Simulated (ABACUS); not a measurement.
## Electronic-structure run of Th

Th (Im-3m, 1 atom in the cell), computed with Kohn-Sham DFT of a periodic cell, SCAN with D3(BJ), DFT+U, PseudoDojo NC SR 0.4.1 PBEsol standard, unnamed-code NC actinides, no spin polarisation (ABACUS 3.10.1).

The structure derives from an entry of the Crystallography Open Database. It belongs to a series of runs on one base structure; here: bands on the converged density.

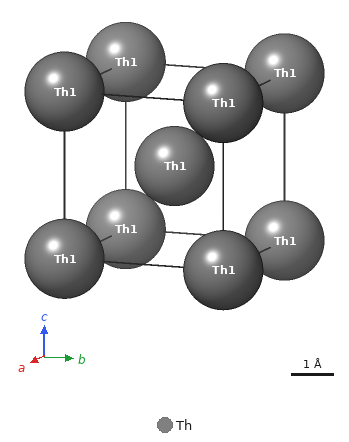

**Figure 1.** The structure as given in the input (spheres-only view of the cell 2 times as large as that of the calculation, set on its symmetry axes, seen slightly off an axis; atoms are numbered from 1 in the order of the input).

Results in brief:

```json
{"quantity": "outcome", "value": "converged"}
{"quantity": "space group (tolerance 0.01 Å)", "value": "Im-3m (229)"}
{"quantity": "electrons treated", "value": "30"}
{"quantity": "Fermi energy of the self-consistent step", "value": "18.008 eV"}
{"quantity": "hardware", "value": "4 threads of Intel Xeon @ 2.50GHz (Skylake/Cascade Lake), 16 GiB of memory available, shared host"}
{"quantity": "wall time", "value": "5.3 s (CPU time 21 s)"}
{"quantity": "peak memory", "value": "0.48 GiB"}
```

Notes:

Points of doubt noted for this run: home made orbitals; meta gga with model core. Spin–orbit coupling is left out, which matters for Th.

Input:
```
INPUT_PARAMETERS
suffix              Th
calculation         nscf
basis_type          lcao
pseudo_dir          ./
orbital_dir         ./
symmetry            -1
dft_functional      scan
ecutwfc             123.0
pseudo_rcut         10
nspin               1
nbands              25
ks_solver           genelpa
smearing_method     fd
smearing_sigma      0.00367493
scf_thr             1e-07
scf_nmax            100
mixing_type         broyden
mixing_beta         0.7
mixing_tau          1
vdw_method          d3_bj
dft_plus_u          1
orbital_corr        3
hubbard_u           7
init_chg            file
out_band            1
```

File STRU:
```
ATOMIC_SPECIES
Th 232.0377 Th.upf

NUMERICAL_ORBITAL
Th_confined-atom_8au_4s3p3d2f.orb

LATTICE_CONSTANT
1.8897261246

LATTICE_VECTORS
-2.0550000000 2.0550000000 2.0550000000
2.0550000000 -2.0550000000 2.0550000000
2.0550000000 2.0550000000 -2.0550000000

ATOMIC_POSITIONS
Direct

Th
0.0
1
0.0000000000 0.0000000000 0.0000000000 1 1 1
```

File KPT:
```
K_POINTS
8
Line
0.00000000 0.00000000 0.00000000 10 // G
0.50000000 -0.50000000 0.50000000 10 // H
0.00000000 0.00000000 0.50000000 10 // N
0.00000000 0.00000000 0.00000000 10 // G
0.25000000 0.25000000 0.25000000 10 // P
0.50000000 -0.50000000 0.50000000 1 // H
0.25000000 0.25000000 0.25000000 10 // P
0.00000000 0.00000000 0.50000000 1 // N
```

Command:
```bash
OMP_NUM_THREADS=1 mpirun -np 4 abacus > log
```

Log:
```
ABACUS v3.10.1

               Atomic-orbital Based Ab-initio Computation at UStc

 ------------------------------------------------------------------------------------

 READING GENERAL INFORMATION
                           global_out_dir = OUT.Th/
                           global_in_card = INPUT
                               pseudo_dir = ./
                              orbital_dir = ./
                                    DSIZE = 4
                                    GSIZE = 1

 READING UNITCELL INFORMATION
                                    ntype = 1
                  lattice constant (Bohr) = 1.88973
              lattice constant (Angstrom) = 1

 READING ATOM TYPE 1
                               atom label = Th
                      L=0, number of zeta = 4
                      L=1, number of zeta = 3
                      L=2, number of zeta = 3
                      L=3, number of zeta = 2
             number of atom for this type = 1

                        TOTAL ATOM NUMBER = 1
DIRECT COORDINATES
    atom                   x                   y                   z     mag                  vx                  vy                  vz
taud_Th1            0.0000000000        0.0000000000        0.0000000000  0.0000        0.0000000000        0.0000000000        0.0000000000

                          Volume (Bohr^3) = 234.257
                             Volume (A^3) = 34.7132

 Lattice vectors: (Cartesian coordinate: in unit of a_0)
               -2.055              +2.055              +2.055
               +2.055              -2.055              +2.055
               +2.055              +2.055              -2.055
 Reciprocal vectors: (Cartesian coordinate: in unit of 2 pi/a_0)
                   +0           +0.243309           +0.243309
            +0.243309                  +0           +0.243309
            +0.243309           +0.243309                  +0
 The esolver type has been set to : ksdft_lcao

                PAO radial cut off (Bohr) = 10

 Read in pseudopotential file is Th.upf
                     pseudopotential type = NC
          exchange-correlation functional = PBESOL
                 nonlocal core correction = 1
                        valence electrons = 30
                                     lmax = 3
                           number of zeta = 8
                     number of projectors = 12
                           L of projector = 0
                           L of projector = 0
                           L of projector = 0
                           L of projector = 1
                           L of projector = 1
                           L of projector = 1
                           L of projector = 2
                           L of projector = 2
                           L of projector = 3
                           L of projector = 3
                           L of projector = 3
                           L of projector = 3
 XC functional updated to : scan
          exchange-correlation functional = SCAN
     initial pseudo atomic orbital number = 26

 SETUP THE ELECTRONS NUMBER
            electron number of element Th = 30
      total electron number of element Th = 30
            AUTOSET number of electrons:  = 30
                           occupied bands = 15
                                   NLOCAL = 42
                                   NBANDS = 25
                                   NBANDS = 25
                                   NLOCAL = 42

%%%%%%%%%%%%%%%%%%%%%%%%%%%%%%%%%%%%%%%%%%%%%%%%%%%%%%%%%%%%%%%%%%%%%%%%%%%%%%%%%%%%%%%%%%%%%%%%%%%%%%%%%%
 Warning: the number of valence electrons in pseudopotential > 4 for Th: [Rn] 6d2 7s2
 Pseudopotentials with additional electrons can yield (more) accurate outcomes, but may be less efficient.
 If you're confident that your chosen pseudopotential is appropriate, you can safely ignore this warning.
%%%%%%%%%%%%%%%%%%%%%%%%%%%%%%%%%%%%%%%%%%%%%%%%%%%%%%%%%%%%%%%%%%%%%%%%%%%%%%%%%%%%%%%%%%%%%%%%%%%%%%%%%%

 SETUP THE PLANE WAVE BASIS
 energy cutoff for charge/potential (unit:Ry) = 492
            fft grid for charge/potential = [ 48, 48, 48 ]
                        fft grid division = [ 4, 4, 4 ]
        big fft grid for charge/potential = [ 12, 12, 12 ]
                                     nbxx = 432
                                     nrxx = 27648

 SETUP PLANE WAVES FOR CHARGE/POTENTIAL
                    number of plane waves = 43227
                         number of sticks = 1669

 PARALLEL PW FOR CHARGE/POTENTIAL
     PROC   COLUMNS(POT)             PW
        1            417          10806
        2            417          10806
        3            418          10808
        4            417          10807
 --------------- sum -------------------
        4           1669          43227
                            number of |g| = 342
                                  max |g| = 44.3995
                                  min |g| = 0.118399

----------- Double Check Mixing Parameters Begin ------------
mixing_type: broyden
mixing_beta: 0.7
mixing_gg0: 1
mixing_gg0_min: 0.1
mixing_ndim: 8
----------- Double Check Mixing Parameters End ------------

 SETUP K-POINTS
                                    nspin = 1
                                   nkstot = 62
K-POINTS DIRECT COORDINATES
 KPOINTS    DIRECT_X    DIRECT_Y    DIRECT_Z  WEIGHT
       1  0.00000000  0.00000000  0.00000000  1.0000
       2  0.05000000 -0.05000000  0.05000000  1.0000
       3  0.10000000 -0.10000000  0.10000000  1.0000
       4  0.15000000 -0.15000000  0.15000000  1.0000
       5  0.20000000 -0.20000000  0.20000000  1.0000
       6  0.25000000 -0.25000000  0.25000000  1.0000
       7  0.30000000 -0.30000000  0.30000000  1.0000
       8  0.35000000 -0.35000000  0.35000000  1.0000
       9  0.40000000 -0.40000000  0.40000000  1.0000
      10  0.45000000 -0.45000000  0.45000000  1.0000
      11  0.50000000 -0.50000000  0.50000000  1.0000
      12  0.45000000 -0.45000000  0.50000000  1.0000
      13  0.40000000 -0.40000000  0.50000000  1.0000
      14  0.35000000 -0.35000000  0.50000000  1.0000
      15  0.30000000 -0.30000000  0.50000000  1.0000
      16  0.25000000 -0.25000000  0.50000000  1.0000
      17  0.20000000 -0.20000000  0.50000000  1.0000
      18  0.15000000 -0.15000000  0.50000000  1.0000
      19  0.10000000 -0.10000000  0.50000000  1.0000
      20  0.05000000 -0.05000000  0.50000000  1.0000
      21  0.00000000  0.00000000  0.50000000  1.0000
      22  0.00000000  0.00000000  0.45000000  1.0000
      23  0.00000000  0.00000000  0.40000000  1.0000
      24  0.00000000  0.00000000  0.35000000  1.0000
      25  0.00000000  0.00000000  0.30000000  1.0000
      26  0.00000000  0.00000000  0.25000000  1.0000
      27  0.00000000  0.00000000  0.20000000  1.0000
      28  0.00000000  0.00000000  0.15000000  1.0000
      29  0.00000000  0.00000000  0.10000000  1.0000
      30  0.00000000  0.00000000  0.05000000  1.0000
[... 32 further k points ...]

           k-point number in this process = 62
       minimum distributed K point number = 62

[... K-POINTS CARTESIAN COORDINATES: 62 rows ...]

[... K-POINTS DIRECT COORDINATES: 62 rows ...]

 SETUP PLANE WAVES FOR WAVE FUNCTIONS
     energy cutoff for wavefunc (unit:Ry) = 123
              fft grid for wave functions = [ 48, 48, 48 ]
                    number of plane waves = 6699
                         number of sticks = 483

 PARALLEL PW FOR WAVE FUNCTIONS
     PROC   COLUMNS(POT)             PW
        1            120           1675
        2            121           1674
        3            121           1675
        4            121           1675
 --------------- sum -------------------
        4            483           6699

 SET NONLOCAL PSEUDOPOTENTIAL PROJECTORS
 max number of nonlocal projetors among all species is 12

 -------------------------------------------
 NONSELF-CONSISTENT
 -------------------------------------------

DFT-D3 Dispersion correction parameters autoset
----------------------------------
 Parameters  Original   Autoset
----------------------------------
         s6    default     1.0000
         s8    default     0.0000
         a1    default     0.5380
         a2    default     5.4200
----------------------------------
XC functional: scan

 SETUP SEARCHING RADIUS FOR PROGRAM TO SEARCH ADJACENT ATOMS
                  longest orb rcut (Bohr) = 8
   longest nonlocal projector rcut (Bohr) = 2.82
                     search radius (Bohr) = 21.6
              searching radius is (Bohr)) = 21.6
         searching radius unit is (Bohr)) = 1.89
                         PeriodicBoundary = 1
                        Radius(unit:lat0) = 11.5
                                   glayer = [ 5, 5, 5 ]
                             glayer_minus = [ 4, 4, 4 ]

Find the coordinate range of the input atom(unit:lat0).
                                  min_tau = [ -24.7, -24.7, -24.7 ]
                                  max_tau = [ 24.7, 24.7, 24.7 ]
                                BoxNumber = [ 9, 9, 9 ]

 SETUP EXTENDED REAL SPACE GRID FOR GRID INTEGRATION
                          real space grid = [ 48, 48, 48 ]
                 big cell numbers in grid = [ 12, 12, 12 ]
             meshcell numbers in big cell = [ 4, 4, 4 ]
                        extended fft grid = [ 18, 18, 18 ]
                dimension of extened grid = [ 49, 49, 49 ]
                            UnitCellTotal = 125
              Atom number in sub-FFT-grid = 1
    Local orbitals number in sub-FFT-grid = 42
                                ParaV.nnr = 28665
                                 init_chg = file
 try to read charge from file
 Read in the charge density: OUT.Th//Th-CHARGE-DENSITY.restart
 try to read kinetic energy density from file
 Read in the kinetic energy density: OUT.Th//Th-TAU-DENSITY.restart

 LCAO ALGORITHM --------------- ION=   1  ELEC=   1--------------------------------
//=========================L(S)DA+U===========================//
atom_type=0  L=3  chi=0    U=7eV
Local occupation matrices
atoms  0
L  3
zeta  0
eigenvalues  0
  0.00344954  0.00722797  0.00722797  0.00722797  0.00238556  0.00344955  0.00344955  0.03441811
//=======================================================//
[... levels at 62 k points of this process ...]

 Density error is 0.000000000000
----------------------------------------------------------
     Energy           Rydberg                 eV
----------------------------------------------------------
 E_KohnSham     -876.6910516138      -11927.9936875603
 E_KS(sigma->0) -876.6906430546      -11927.9881288264
 E_Harris       -876.6910516138      -11927.9936875603
 E_band         -164.2452367540      -2234.6710892140
 E_one_elec     -594.4661211467      -8088.1265155532
 E_Hartree      254.3749864026       3460.9492437479
 E_xc           -114.8775503538      -1562.9892570930
 E_Ewald        -421.7078992691      -5737.6303216697
 E_entropy(-TS) -0.0008171185        -0.0111174678
 E_descf        0.0000000000         0.0000000000
 E_vdwD3        -0.0137520590        -0.1871063621
 E_exx          0.0000000000         0.0000000000
 E_Fermi        1.3480376546         18.3409932216
----------------------------------------------------------

 charge density convergence is achieved
 final etot is -11927.99368756027 eV
 EFERMI = 18.34099322160 eV

 STATE ENERGY(eV) AND OCCUPATIONS    NSPIN == 1
 1/62 kpoint (Cartesian) = 0.00000 0.00000 0.00000 (1345 pws)
       1    -265.814246       0.032258
       2    -171.308027       0.032258
       3    -171.308027       0.032258
       4    -171.308027       0.032258
       5     -69.230358       0.032258
       6     -69.230358       0.032258
       7     -69.230278       0.032258
       8     -69.230278       0.032258
       9     -69.230278       0.032258
      10     -23.355250       0.032258
      11       0.531915       0.032258
      12       0.531915       0.032258
      13       0.531915       0.032258
      14      12.753465       0.032258
      15      19.239220       0.000000
      16      19.239220       0.000000
      17      19.239220       0.000000
      18      21.236969       0.000000
      19      21.236969       0.000000
      20      21.236969       0.000000
      21      21.996873       0.000000
      22      21.996873       0.000000
      23      23.912279       0.000000
      24      23.912279       0.000000
      25      23.912279       0.000000

 2/62 kpoint (Cartesian) = 0.00000 0.02433 0.00000 (1339 pws)
       1    -265.814238       0.032258
       2    -171.308116       0.032258
       3    -171.308116       0.032258
       4    -171.307953       0.032258
       5     -69.230416       0.032258
       6     -69.230238       0.032258
       7     -69.230055       0.032258
       8     -69.229675       0.032258
       9     -69.229675       0.032258
      10     -23.346252       0.032258
      11       0.444128       0.032258
      12       0.498363       0.032258
      13       0.498363       0.032258
      14      12.980628       0.032258
      15      19.125501       0.000000
      16      19.125501       0.000000
      17      19.294836       0.000000
      18      20.579923       0.000000
      19      21.471706       0.000000
      20      21.471706       0.000000
      21      22.106197       0.000000
      22      22.530209       0.000000
      23      23.858421       0.000000
      24      23.928787       0.000000
      25      23.928787       0.000000

 3/62 kpoint (Cartesian) = 0.00000 0.04866 0.00000 (1339 pws)
       1    -265.814247       0.032258
       2    -171.308251       0.032258
       3    -171.308251       0.032258
       4    -171.307321       0.032258
       5     -69.230735       0.032258
       6     -69.230593       0.032258
       7     -69.229265       0.032258
       8     -69.228638       0.032258
       9     -69.228638       0.032258
      10     -23.320641       0.032258
      11       0.214684       0.032258
      12       0.401952       0.032258
      13       0.401952       0.032258
      14      13.614672       0.032258
      15      18.939847       0.000000
      16      18.939847       0.000000
      17      19.456712       0.000000
      18      19.609884       0.000000
      19      21.997493       0.000000
      20      21.997493       0.000000
      21      22.421225       0.000000
      22      23.145746       0.000000
      23      23.674221       0.000000
      24      23.979428       0.000000
      25      23.979428       0.000000

 4/62 kpoint (Cartesian) = 0.00000 0.07299 0.00000 (1344 pws)
       1    -265.814284       0.032258
       2    -171.308313       0.032258
       3    -171.308313       0.032258
       4    -171.306984       0.032258
       5     -69.231257       0.032258
       6     -69.230894       0.032258
       7     -69.228363       0.032258
       8     -69.227912       0.032258
       9     -69.227912       0.032258
      10     -23.281884       0.032258
      11      -0.085249       0.032258
      12       0.252904       0.032258
      13       0.252904       0.032258
      14      14.528252       0.032258
      15      18.637647       0.000085
      16      18.868669       0.000001
      17      18.868669       0.000001
      18      19.713470       0.000000
      19      22.574705       0.000000
      20      22.574705       0.000000
      21      22.827713       0.000000
      22      23.356799       0.000000
      23      23.584901       0.000000
      24      24.066423       0.000000
      25      24.066423       0.000000

 5/62 kpoint (Cartesian) = 0.00000 0.09732 0.00000 (1348 pws)
       1    -265.814319       0.032258
       2    -171.308297       0.032258
       3    -171.308297       0.032258
       4    -171.307286       0.032258
       5     -69.231338       0.032258
       6     -69.230345       0.032258
       7     -69.227827       0.032258
       8     -69.227543       0.032258
       9     -69.227543       0.032258
      10     -23.234567       0.032258
      11      -0.380468       0.032258
      12       0.065869       0.032258
      13       0.065869       0.032258
      14      15.554851       0.032258
      15      17.729388       0.032258
      16      18.992127       0.000000
      17      18.992127       0.000000
      18      20.053057       0.000000
      19      22.384614       0.000000
      20      23.067186       0.000000
      21      23.067186       0.000000
      22      23.702812       0.000000
      23      23.860001       0.000000
      24      24.191611       0.000000
      25      24.191611       0.000000

 6/62 kpoint (Cartesian) = 0.00000 0.12165 0.00000 (1349 pws)
       1    -265.814365       0.032258
       2    -171.308207       0.032258
       3    -171.308207       0.032258
       4    -171.307333       0.032258
       5     -69.231953       0.032258
       6     -69.230313       0.032258
       7     -69.227553       0.032258
       8     -69.227411       0.032258
       9     -69.227411       0.032258
      10     -23.184291       0.032258
      11      -0.613638       0.032258
      12      -0.140584       0.032258
      13      -0.140584       0.032258
      14      16.458353       0.032258
      15      16.921189       0.032258
      16      19.333247       0.000000
      17      19.333247       0.000000
      18      20.458636       0.000000
      19      21.491700       0.000000
      20      23.422117       0.000000
      21      23.422117       0.000000
      22      24.015309       0.000000
      23      24.349277       0.000000
      24      24.349277       0.000000
      25      24.382300       0.000000

[... levels at 56 further k points ...]

 --------------------------------------------
 !FINAL_ETOT_IS -11927.9936875602670625 eV
 --------------------------------------------

 Output bands in file: OUT.Th/BANDS_1.dat
```
